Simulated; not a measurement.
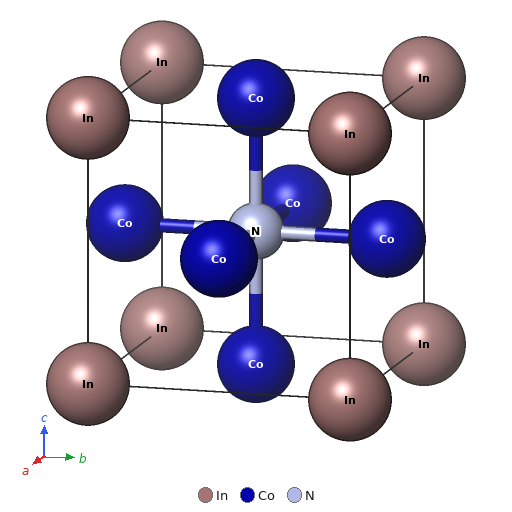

System: InCo₃N, space group Pm-3m (No. 221). The picture shows the conventional cell.

The given structure:
```
In Co N
1.0
     3.82710    0.00000    0.00000
     0.00000    3.82710    0.00000
     0.00000    0.00000    3.82710
In Co N
1 3 1
Cartesian
  0.0000 0.0000 0.0000
  1.9136 1.9136 0.0000
  1.9136 0.0000 1.9136
  0.0000 1.9136 1.9136
  1.9136 1.9136 1.9136
```

Computed with an electronic-structure code: volume and cell lengths of one structure relaxed by several density functionals; plane waves with PAW datasets, Γ-centred k mesh. All runs: collinear spin. The state reached is ferromagnetic.

occupations Gaussian; smearing width 0.1 eV.

The space group named is that of the starting cell.

Describe the result: the volume by functional. The cases: PBEsol; PBE+D3(BJ); PBE.

PBEsol gives 10.903 Å³/atom, PBE+D3(BJ) 11.090 Å³/atom and PBE 11.401 Å³/atom.

```tsv
functional	volume (Å³/atom)
PBEsol	10.903
PBE+D3(BJ)	11.090
PBE	11.401
```

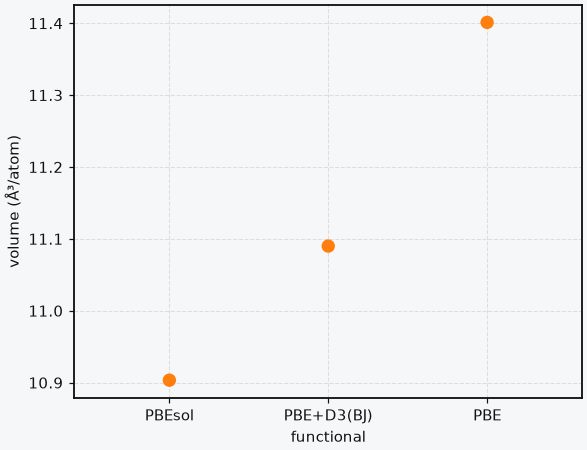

Limits of the calculation: another magnetic order may lie lower.

Wall time of the runs with 5 atoms in the input, where recorded: PBE cell relaxation, 80 s; PBEsol cell relaxation, 91 s; PBE+D3(BJ) cell relaxation, 94 s. They ran on one thread of Intel Xeon 6975P-C (Granite Rapids). This isn't a like-for-like benchmark. The hosts were shared, so the times are rough. The program was a development build.
